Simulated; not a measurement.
Input

```
crystal:
  lattice:
    - [5.7693065645, -3.3309106981, 0.0]
    - [1.9231021882, -1.110303566, -9.4492875731]
    - [7.6924087527, 6.6618213961, 0.0]
  atoms:
    - { symbol: Zn, position: [0.9973102719, -0.0039696828, 1.0011669701] }
    - { symbol: Zn, position: [0.4003345488, -3.18713e-05, 0.1991318423] }
    - { symbol: Zn, position: [0.7981323032, 8.23566e-05, 0.3995402105] }
    - { symbol: Zn, position: [0.1974743324, 0.0001172983, 0.6008889438] }
    - { symbol: Zn, position: [0.599189951, -3.23771e-05, 0.8012818707] }
    - { symbol: Zn, position: [0.2209726105, 0.3347865935, 1.0001995774] }
    - { symbol: Zn, position: [0.6206243283, 0.3335056644, 0.2005464907] }
    - { symbol: Zn, position: [0.0211095437, 0.3322188232, 0.4002842853] }
    - { symbol: Zn, position: [0.4211105968, 0.3322766085, 0.6000900411] }
    - { symbol: Zn, position: [0.821069528, 0.3336064905, 0.7997903363] }
    - { symbol: Zn, position: [0.4365791954, 0.6703489052, 1.0014168409] }
    - { symbol: Zn, position: [0.8466811108, 0.6648530811, 0.1981403489] }
    - { symbol: Zn, position: [0.2433478882, 0.6667598574, 0.3986902725] }
    - { symbol: Zn, position: [0.6417585575, 0.6667134297, 0.6016012203] }
    - { symbol: Zn, position: [0.0517040924, 0.6652995474, 0.803242103] }
    - { symbol: P, position: [0.079546858, 0.751460923, 0.9989959289] }
    - { symbol: S, position: [0.4839452849, 0.7495641112, 0.1999018481] }
    - { symbol: S, position: [0.8803958222, 0.7498128801, 0.401939194] }
    - { symbol: S, position: [0.2819879852, 0.7498322672, 0.5984597534] }
    - { symbol: S, position: [0.6832036689, 0.7495912003, 0.8005941012] }
    - { symbol: S, position: [0.5286346248, 0.4160003817, 1.0002064333] }
    - { symbol: S, position: [0.9260899891, 0.4153214194, 0.201384218] }
    - { symbol: S, position: [0.3257705679, 0.4167603212, 0.4004383391] }
    - { symbol: S, position: [0.7260392607, 0.4167627503, 0.5999136979] }
    - { symbol: S, position: [0.1272166933, 0.4155384445, 0.7990958468] }
    - { symbol: S, position: [0.3043789883, 0.085779792, 1.0002286731] }
    - { symbol: S, position: [0.7034598042, 0.0852360417, 0.2004249767] }
    - { symbol: S, position: [0.1045227348, 0.082839319, 0.3999754748] }
    - { symbol: S, position: [0.5042340866, 0.0828889887, 0.6004317322] }
    - { symbol: S, position: [0.9035955552, 0.0853550771, 0.7999512763] }
  host:
    lattice:
      - [1.9231021882, 1.110303566, 9.4492875731]
      - [-1.9231021882, 1.110303566, 9.4492875731]
      - [0.0, -2.220607132, 9.4492875731]
    atoms:
      - { symbol: Zn, position: [0.9999659065, 0.9999659065, 0.9999659065] }
      - { symbol: Zn, position: [0.2222538452, 0.2222538452, 0.2222538452] }
      - { symbol: Zn, position: [0.4445320863, 0.4445320863, 0.4445320863] }
      - { symbol: S, position: [0.0832951075, 0.0832951075, 0.0832951075] }
      - { symbol: S, position: [0.5278530984, 0.5278530984, 0.5278530984] }
      - { symbol: S, position: [0.3054259561, 0.3054259561, 0.3054259561] }
total_charge: -1
basis:
  ecutwfc: 420
  xc_grid: 2
kpoints:
  mp_grid: { grid: [2, 2, 2], shift: [0.0, 0.0, 0.0] }
hamiltonian:
  xc: pbe
scf:
  occupations: { method: gaussian, width: 0.01 }
output:
  forces: true
  stress: false
  eigenvalues: true
  charged_corrections:
    defect_position: [0.08329511, 0.75011468, 1.0]
    epsilon: [[9.1423, 0.0, 0.0], [0.0, 9.1423, 0.0], [0.0, 0.0, 9.5498]]
  write_density: true
  write_potential: true
  elf: true
  volumetric_format: npy
relax:
  adjacent_minimum: "off"
  f_tol: 0.025
  max_steps: 45
```

Launched as:

```sh
dft run input.yaml --threads 4 --pin off --max-ram 10240MiB --backend cpu --events-out ev --progress --plain --runs-dir out
```

The fields are those of the run's last geometry, not of the input's.

Level of theory: DFT PBE, scalar-relativistic, plane waves, PAW.

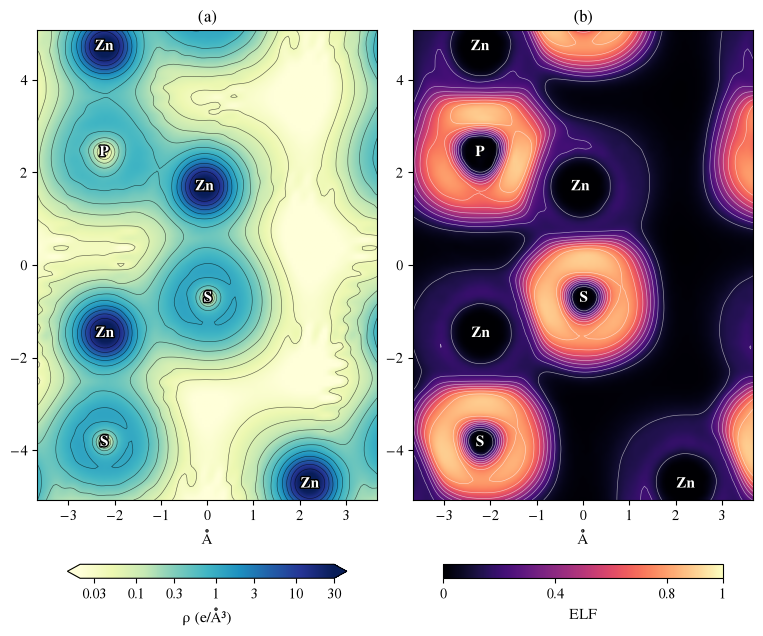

Zn15PS14 (cell charge −1, with a compensating background) (cell with a defect). (a) valence pseudo-density; (b) electron localisation function on the (001) plane of the calculation cell.

### Read the bonding off the picture.

- The section cuts through Zn, P and S sites.
- Zn–P (2.29 Å): ρ is about 0.57 e/Å³ halfway; the ELF peaks at about 0.90 in the valence shell of P, 0.8 Å from its nucleus, and is about 0.65 at the midpoint.
- Zn–S (2.36 Å): ρ is about 0.5 e/Å³ halfway; the ELF peaks at about 0.90 in the valence shell of S, 0.9 Å from its nucleus, and is about 0.55 at the midpoint.
- Zn–S (2.36 Å): ρ is about 0.5 e/Å³ halfway; the ELF peaks at about 0.90 in the valence shell of S, 0.9 Å from its nucleus, and is about 0.55 at the midpoint.
- Between the atoms the lowest density in this plane is 0.008 e/Å³.

### Does the calculation make it a metal, or give it a gap?

It is gapped, with a Kohn–Sham gap of 1.7 eV at the computed k-points, an upper bound to the gap of this method.

Time and hardware: the PBE relaxation behind this (30 atoms in its input) took 77 s of wall time on 4 threads of Arm Neoverse V1, with a peak memory of 2.5 GiB. The machine was shared, and the program was a development build.
